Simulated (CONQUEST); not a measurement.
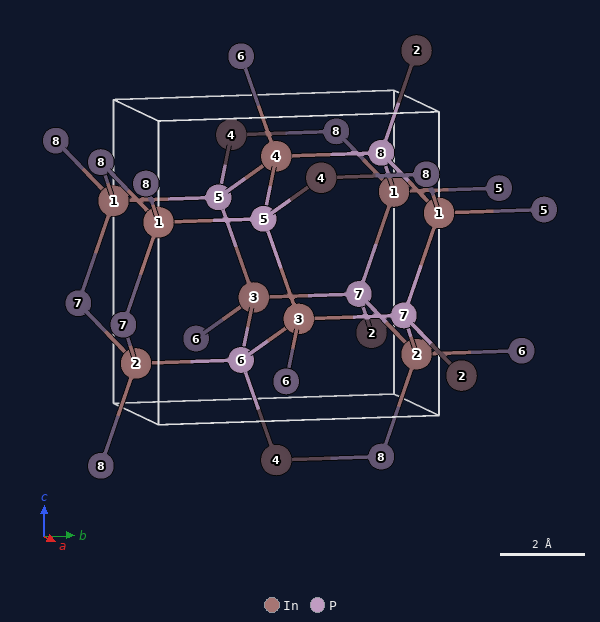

Fig. 1: The structure as given in the input (ball-and-stick view of the cell of the calculation, seen slightly off an axis; neighbours outside the cell are drawn fainter; atoms are numbered from 1 in the order of the input). An atom can appear more than once, as a periodic image. Near neighbours in the periodic cell (some may lie outside the picture): In has 4 P at 2.59 to 2.60 Å; P has 4 In at 2.59 to 2.60 Å.

**Run report: InP, single-point calculation at one volume of an equation of state**

- system: InP (P6₃mc, 8 atoms in the cell)
- method: Kohn-Sham DFT of a periodic cell, PBEsol, PseudoDojo NC PBEsol, no spin polarisation (CONQUEST 1.3)

The structure derives from a Materials Project entry. It belongs to a series of runs on one base structure; here: volume scaled by 1.04.

### Output
```
Simulation cell dimensions:     7.9802 a0 x    13.0958 a0 x    13.8222 a0

      Atomic coordinates (a0)
         Atom         X         Y         Z  Species
            1    0.0000    0.0026    9.2148        1
            2    3.9901    0.0026    2.3037        1
            3    0.0000    6.5505    4.6074        1
            4    3.9901    6.5505   11.5185        1
            5    0.0000    4.9084    9.2148        2
            6    3.9901    4.9084    2.3037        2
            7    0.0000   11.4563    4.6074        2
            8    3.9901   11.4563   11.5185        2

         Monkhorst-Pack mesh:   7 x   4 x   4 gamma-centred
        This calculation includes non-local pseudopotentials,
         with a maximum core radius of      8.31263461

    Job title: InP
    Job to be run: static calculation

    Ground state search:
      Support functions represented with PAO basis
      1:1 PAO to SF mapping
      Non-spin-polarised electrons
      Solving for the K matrix using diagonalisation
      Using Fermi-Dirac smearing

    Integration grid size:     40 x   64 x   72

    Integration grid spacing:  0.200 a0 x 0.205 a0 x 0.192 a0

    Number of species:  2
    --------------------------------------------------------
    |   #  mass (au)  Charge (e)  SF Rad (a0)  NSF  Label  |
    --------------------------------------------------------
    |   1    114.820      13.000        8.594   18  In     |
    |   2     30.970       5.000        6.957   13  P      |
    --------------------------------------------------------
          SCF tolerance:                 0.00000100
          SCF iterations:               100

    LibXC version:  6. 2. 2
    Using the GGA functional Perdew, Burke & Ernzerhof SOL
    Using the GGA functional Perdew, Burke & Ernzerhof SOL

           radial cut-off to be used is taken to be max PAO cut-off radius for this species:    8.312635

           greatest ang. mom. for making density from PAOs:  2

           radial cut-off to be used is taken to be max PAO cut-off radius for this species:    6.725484

           greatest ang. mom. for making density from PAOs:  2
    Minimum blocs/proc is     2880. Maximum blocs/proc is     2880
    set_atom_dens: In set_atomic_density, electrons :      72.000000000000
 matrix_size & matrix_size_padH =          124         124

    Screened ion int: energy:    -222.335168644448 Ha

    new_SC_potl: Starting.  Tolerance:  0.10000E-05

    PulayMixSC: Starting Pulay mixing, A_up =  0.500 A_dn =  0.500
    PulayMixSC: Spin non-polarised calculation.
          Harris-Foulkes Energy            :      -292.931511684781526 Ha
          GroundState Energy (E-(1/2)TS)   :      -292.931511812191502 Ha
          Free Energy (E-TS)               :      -292.931511939601535 Ha
          DFT Total Energy                 :      -292.790793736066576 Ha
          Total number of electrons        :        71.999999999999901
    PulayMixSC: Pulay iteration     1 residual:              0.19675E-02
          Harris-Foulkes Energy            :      -292.870095652073019 Ha
          GroundState Energy (E-(1/2)TS)   :      -292.870105554467557 Ha
          Free Energy (E-TS)               :      -292.870115456862152 Ha
          DFT Total Energy                 :      -292.865499002937099 Ha
          Total number of electrons        :        72.000049388324314
    PulayMixSC: Pulay iteration     2 residual:              0.69575E-03
          Harris-Foulkes Energy            :      -292.867877224447057 Ha
          GroundState Energy (E-(1/2)TS)   :      -292.867883094556021 Ha
          Free Energy (E-TS)               :      -292.867888964665042 Ha
          DFT Total Energy                 :      -292.867632006088797 Ha
          Total number of electrons        :        72.000072704606879
    PulayMixSC: Pulay iteration     3 residual:              0.30823E-03
          Harris-Foulkes Energy            :      -292.867672508748228 Ha
          GroundState Energy (E-(1/2)TS)   :      -292.867678729031184 Ha
          Free Energy (E-TS)               :      -292.867684949314139 Ha
          DFT Total Energy                 :      -292.867665081504242 Ha
          Total number of electrons        :        72.000096855649161
    PulayMixSC: Pulay iteration     4 residual:              0.35137E-04
          Harris-Foulkes Energy            :      -292.867667742003903 Ha
          GroundState Energy (E-(1/2)TS)   :      -292.867673959391993 Ha
          Free Energy (E-TS)               :      -292.867680176780027 Ha
          DFT Total Energy                 :      -292.867667734834583 Ha
          Total number of electrons        :        72.000100120547359
    PulayMixSC: Pulay iteration     5 residual:              0.35918E-05
          Harris-Foulkes Energy            :      -292.867667748113888 Ha
          GroundState Energy (E-(1/2)TS)   :      -292.867673952264227 Ha
          Free Energy (E-TS)               :      -292.867680156414622 Ha
          DFT Total Energy                 :      -292.867667739389049 Ha
          Total number of electrons        :        72.000100479659295
    PulayMixSC: Pulay iteration     6 residual:              0.82308E-06
    PulayMixSC: Reached SCF tolerance of  0.82308E-06 after      6 iterations
      | Number of electrons      =        72.000100
      |* band energy as 2Tr[K.H] =       -39.845300915534764 Ha
      |  screened ion-ion energy =      -222.335168644448430 Ha
      |  Ha correction           =         1.779374405170415 Ha
      |  XC correction           =       -32.466588996301915 Ha
      | GS Energy as E-(1/2)TS   =      -292.867673952264227 Ha
      | Free Energy as E-TS      =      -292.867680156414622 Ha
      |* Harris-Foulkes energy   =      -292.867667748113888 Ha
      |* DFT total energy        =      -292.867667739389049 Ha
      |  estimated accuracy      =        -0.000000008724840 Ha

    force: Forces on atoms (Ha/a0)
    force:  Atom   X              Y              Z
    force:     1   0.0000000000   0.0000328318   0.0000321362
    force:     2  -0.0000000000   0.0000328318   0.0000321362
    force:     3  -0.0000000000   0.0000328318  -0.0000321362
    force:     4  -0.0000000000   0.0000328318  -0.0000321362
    force:     5   0.0000000000   0.0001271348  -0.0000279897
    force:     6   0.0000000000   0.0001271348  -0.0000279897
    force:     7   0.0000000000   0.0001271348   0.0000279897
    force:     8   0.0000000000   0.0001271348   0.0000279897

    force: Maximum force :        0.00012713(Ha/a0) on atom         5 in y direction
    force: Force Residual:        0.00009761 Ha/a0
    force: Total stress:          2.64757529     0.00000000     0.00000000 GPa
                             0.00000000     2.64361015    -0.00000000
                             0.00000000    -0.00000000     2.67311620
    force: Average pressure:     -2.65476722 GPa

    force: Finished force
    get_E_and_F: Change in energy during last step of electronic optimisation: -0.61100E-08

    BIBLIOGRAPHY: Please consider citing the following references in the conquest.bib file

    CONQUEST:         Bowler2002pt, Miyazaki2004, Nakata2020
    Basis:            Bowler2019
    DM:               Bowler:2006xr
    Pseudopotentials: Hamann2013, Bowler2019
    XC references from LibXC:
```

### File coords.dat
```
    7.9802387882     0.0000000000     0.0000000000
    0.0000000000    13.0958025378     0.0000000000
    0.0000000000     0.0000000000    13.8221790385
8
  0.0000000000   0.0001962500   0.6666666670 1 T T T
  0.5000000000   0.0001962500   0.1666666670 1 T T T
  0.0000000000   0.5001962500   0.3333333330 1 T T T
  0.5000000000   0.5001962500   0.8333333330 1 T T T
  0.0000000000   0.3748047500   0.6666666670 2 T T T
  0.5000000000   0.3748047500   0.1666666670 2 T T T
  0.0000000000   0.8748047500   0.3333333330 2 T T T
  0.5000000000   0.8748047500   0.8333333330 2 T T T
```

This output came from the following input.

### Input file
```
IO.Title InP
IO.Coordinates coords.dat
IO.FractionalAtomicCoords T
IO.Iprint 2
IO.Iprint_init 1
General.NumberOfSpecies 2
General.PseudopotentialType hamann
AtomMove.TypeOfRun static
AtomMove.FullStress T
Grid.PointsAlongX 40
Grid.PointsAlongY 64
Grid.PointsAlongZ 72
DM.SolutionMethod diagon
Diag.MPMesh T
Diag.GammaCentred T
Diag.MPMeshX 7
Diag.MPMeshY 4
Diag.MPMeshZ 4
Diag.kT 0.00183747
minE.SCTolerance 1e-6
SC.MaxIters 100
IO.AtomChargeOutput T
%block ChemicalSpeciesLabel
1 114.820 In
2 30.970 P
%endblock
```

Launched with:
```bash
OMP_NUM_THREADS=1 Conquest
```

### Summary

```tsv
quantity	value
outcome	converged
space group (tolerance 0.01 Å)	P6₃mc (186)
electrons treated	72
free energy	−7969.3356 eV
gap on the k-point mesh	0.37 eV
pressure	−2.65 GPa
largest force (length of the vector)	0.007 eV/Å
hardware	1 thread of Intel Xeon @ 2.50GHz (Skylake/Cascade Lake), 189 GiB of memory available, shared host
wall time	3.3 min
peak memory	1.3 GiB
```
